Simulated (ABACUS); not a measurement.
Single-point calculation of InAs (part 2 of 3)

Continued. System: InAs (Fm-3m, 2 atoms in the cell). Method: Kohn-Sham DFT of a periodic cell, HSE-type, PseudoDojo NC SR 0.4.1 PBE standard, no spin polarisation (ABACUS 3.10.1); cutoff 1360.57 eV, 4×4×4 k-mesh, fermi-dirac of 0.05 eV. The structure derives from a Materials Project entry. It belongs to a series of runs on one base structure; here: exact_exchange_share = 0.1.

Geometry of the input (Å; fractional positions):
```
0.0000  2.8773  2.8773
2.8773  0.0000  2.8773
2.8773  2.8773  0.0000
In 0.5000  0.5000  0.5000
As 0.0000  0.0000  0.0000
```

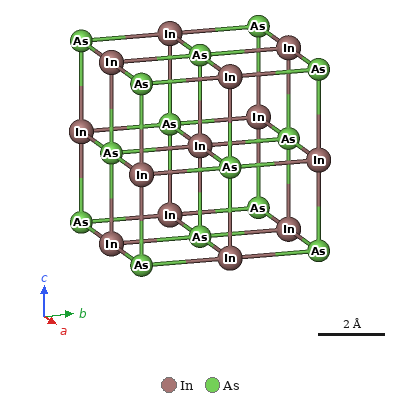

*The structure (ball-and-stick view of the cell 4 times as large as that of the calculation, set on its symmetry axes, seen slightly off an axis). An atom can appear more than once, as a periodic image.*

### What the program printed, continued
```
----------------------------------------------------------
 E_KohnSham     -345.0077532721      -4694.0712986783
 E_Harris       -344.9400140790      -4693.1496596747
 E_Fermi        0.7577155266         10.3092486253
----------------------------------------------------------

 LCAO ALGORITHM --------------- ION=   1  ELEC=   4--------------------------------
 DeltaE_womix = 0.637058 eV

 Density error is 0.00152826574789
----------------------------------------------------------
     Energy           Rydberg                 eV
----------------------------------------------------------
 E_KohnSham     -345.0079511974      -4694.0739915903
 E_Harris       -345.0551047206      -4694.7155481865
 E_Fermi        0.7592694207         10.3303904389
----------------------------------------------------------

 LCAO ALGORITHM --------------- ION=   1  ELEC=   5--------------------------------
 DeltaE_womix = 0.0173777 eV

 Density error is 0.000232280261429
----------------------------------------------------------
     Energy           Rydberg                 eV
----------------------------------------------------------
 E_KohnSham     -345.0079670287      -4694.0742069862
 E_Harris       -345.0092611901      -4694.0918149557
 E_Fermi        0.7589026959         10.3254008922
----------------------------------------------------------

 LCAO ALGORITHM --------------- ION=   1  ELEC=   6--------------------------------
 DeltaE_womix = -0.016766 eV

 Density error is 2.84956700726e-05
----------------------------------------------------------
     Energy           Rydberg                 eV
----------------------------------------------------------
 E_KohnSham     -345.0079672920      -4694.0742105691
 E_Harris       -345.0067352819      -4694.0574482115
 E_Fermi        0.7588976498         10.3253322366
----------------------------------------------------------

 LCAO ALGORITHM --------------- ION=   1  ELEC=   7--------------------------------
 DeltaE_womix = 0.00465534 eV

 Density error is 1.21103930269e-05
----------------------------------------------------------
     Energy           Rydberg                 eV
----------------------------------------------------------
 E_KohnSham     -345.0079672961      -4694.0742106243
 E_Harris       -345.0083094691      -4694.0788661277
 E_Fermi        0.7589201684         10.3256386168
----------------------------------------------------------

 LCAO ALGORITHM --------------- ION=   1  ELEC=   8--------------------------------
 DeltaE_womix = -0.000762088 eV

 Density error is 1.93990992478e-06
----------------------------------------------------------
     Energy           Rydberg                 eV
----------------------------------------------------------
 E_KohnSham     -345.0079672976      -4694.0742106446
 E_Harris       -345.0079112868      -4694.0734485795
 E_Fermi        0.7589163461         10.3255866121
----------------------------------------------------------

 LCAO ALGORITHM --------------- ION=   1  ELEC=   9--------------------------------
 DeltaE_womix = 1.88708e-10 eV

 Density error is 8.70528824454e-09
----------------------------------------------------------
     Energy           Rydberg                 eV
----------------------------------------------------------
 E_KohnSham     -345.0079672976      -4694.0742106444
 E_KS(sigma->0) -345.0069347984      -4694.0601627727
 E_Harris       -345.0079666886      -4694.0742023594
 E_band         -18.1913625859       -247.5061855518
 E_one_elec     -141.4569592289      -1924.6206672666
 E_Hartree      89.2581892022        1214.4199663117
 E_xc           -87.6111070808       -1192.0102643873
 E_Ewald        -205.1960251917      -2791.8351495589
 E_entropy(-TS) -0.0020649983        -0.0280957434
 E_descf        0.0000000000         0.0000000000
 E_exx          0.0000000000         0.0000000000
 E_Fermi        0.7589169215         10.3255944414
----------------------------------------------------------

 LCAO ALGORITHM --------------- ION=   1  ELEC=   1--------------------------------
 DeltaE_womix = 56.0033 eV

 Density error is 0.0149576558428
----------------------------------------------------------
     Energy           Rydberg                 eV
----------------------------------------------------------
 E_KohnSham     -339.6968498245      -4621.8127502633
 E_Harris       -343.4360721432      -4672.6874798863
 E_Fermi        0.6815723862         9.2732680516
----------------------------------------------------------

 LCAO ALGORITHM --------------- ION=   1  ELEC=   2--------------------------------
 DeltaE_womix = 20.7861 eV

 Density error is 0.0178210623183
----------------------------------------------------------
     Energy           Rydberg                 eV
----------------------------------------------------------
 E_KohnSham     -339.7212057610      -4622.1441297794
 E_Harris       -341.2887432081      -4643.4715708883
 E_Fermi        0.7625651555         10.3752312116
----------------------------------------------------------

 LCAO ALGORITHM --------------- ION=   1  ELEC=   3--------------------------------
 DeltaE_womix = 12.781 eV

 Density error is 0.0101163659927
----------------------------------------------------------
     Energy           Rydberg                 eV
----------------------------------------------------------
 E_KohnSham     -339.7196895894      -4622.1235012065
 E_Harris       -340.6634843470      -4634.9644876533
 E_Fermi        0.7593510099         10.3315005172
----------------------------------------------------------

 LCAO ALGORITHM --------------- ION=   1  ELEC=   4--------------------------------
 DeltaE_womix = 6.93031 eV

 Density error is 0.00567103107839
----------------------------------------------------------
     Energy           Rydberg                 eV
----------------------------------------------------------
 E_KohnSham     -339.7190533100      -4622.1148441813
 E_Harris       -340.2297961609      -4629.0638571662
 E_Fermi        0.7571893840         10.3020900875
----------------------------------------------------------

 LCAO ALGORITHM --------------- ION=   1  ELEC=   5--------------------------------
 DeltaE_womix = 1.21697 eV

 Density error is 0.000883935513657
----------------------------------------------------------
     Energy           Rydberg                 eV
----------------------------------------------------------
 E_KohnSham     -339.7192022118      -4622.1168700950
 E_Harris       -339.8088798166      -4623.3369965034
 E_Fermi        0.7547948144         10.2695102966
----------------------------------------------------------

 LCAO ALGORITHM --------------- ION=   1  ELEC=   6--------------------------------
 DeltaE_womix = 0.0442675 eV

 Density error is 4.64061262957e-05
----------------------------------------------------------
     Energy           Rydberg                 eV
----------------------------------------------------------
 E_KohnSham     -339.7192115785      -4622.1169975352
 E_Harris       -339.7224746476      -4622.1613938679
 E_Fermi        0.7543973858         10.2641030029
----------------------------------------------------------

 LCAO ALGORITHM --------------- ION=   1  ELEC=   7--------------------------------
 DeltaE_womix = -0.0449302 eV

 Density error is 3.94786713956e-05
----------------------------------------------------------
     Energy           Rydberg                 eV
----------------------------------------------------------
 E_KohnSham     -339.7192115872      -4622.1169976535
 E_Harris       -339.7159093816      -4622.0720688414
 E_Fermi        0.7543576879         10.2635628859
----------------------------------------------------------

 LCAO ALGORITHM --------------- ION=   1  ELEC=   8--------------------------------
 DeltaE_womix = -0.00334158 eV

 Density error is 2.49500953367e-06
----------------------------------------------------------
     Energy           Rydberg                 eV
----------------------------------------------------------
 E_KohnSham     -339.7192115972      -4622.1169977894
 E_Harris       -339.7189660063      -4622.1136563537
 E_Fermi        0.7543762394         10.2638152915
----------------------------------------------------------

 LCAO ALGORITHM --------------- ION=   1  ELEC=   9--------------------------------
 DeltaE_womix = -0.0016742 eV

 Density error is 1.3903017765e-06
----------------------------------------------------------
     Energy           Rydberg                 eV
----------------------------------------------------------
 E_KohnSham     -339.7192115972      -4622.1169977901
 E_Harris       -339.7190885459      -4622.1153235910
 E_Fermi        0.7543768697         10.2638238670
----------------------------------------------------------

 LCAO ALGORITHM --------------- ION=   1  ELEC=  10--------------------------------
 DeltaE_womix = -2.96055e-09 eV

 Density error is 7.24234035076e-08
----------------------------------------------------------
     Energy           Rydberg                 eV
----------------------------------------------------------
 E_KohnSham     -339.7192115975      -4622.1169977930
 E_KS(sigma->0) -339.7184170469      -4622.1061873784
 E_Harris       -339.7192057218      -4622.1169178507
 E_band         -18.5855380732       -252.8692181917
 E_one_elec     -141.2432617640      -1921.7131640957
 E_Hartree      88.9472075282        1210.1888435725
 E_xc           -79.7758117367       -1085.4056021939
 E_Ewald        -205.1960251917      -2791.8351495589
 E_entropy(-TS) -0.0015891011        -0.0216208292
 E_descf        0.0000000000         0.0000000000
 E_exx          -2.4497313323        -33.3303046879
 E_Fermi        0.7543775632         10.2638333025
----------------------------------------------------------

 LCAO ALGORITHM --------------- ION=   1  ELEC=   1--------------------------------
 DeltaE_womix = -0.0605771 eV

 Density error is 0.000342920333232
----------------------------------------------------------
     Energy           Rydberg                 eV
----------------------------------------------------------
 E_KohnSham     -339.7193017810      -4622.1182248036
 E_Harris       -339.7075151171      -4621.9578590133
 E_Fermi        0.7540666349         10.2596029063
----------------------------------------------------------

 LCAO ALGORITHM --------------- ION=   1  ELEC=   2--------------------------------
 DeltaE_womix = 0.0813666 eV

 Density error is 0.000149996402804
----------------------------------------------------------
     Energy           Rydberg                 eV
----------------------------------------------------------
 E_KohnSham     -339.7193045798      -4622.1182628826
 E_Harris       -339.7252895620      -4622.1996927430
 E_Fermi        0.7542412754         10.2619790121
----------------------------------------------------------

 LCAO ALGORITHM --------------- ION=   1  ELEC=   3--------------------------------
 DeltaE_womix = -0.019025 eV

 Density error is 3.81019491013e-05
----------------------------------------------------------
     Energy           Rydberg                 eV
```

Time and hardware: a run of the HSE-type single point behind this (2 atoms in its input) took 55 s of wall time on 8 threads of AMD EPYC 9R45 (Zen 5). Command: `OMP_NUM_THREADS=8 abacus > log`. The host was shared with other jobs, which can slow a run.
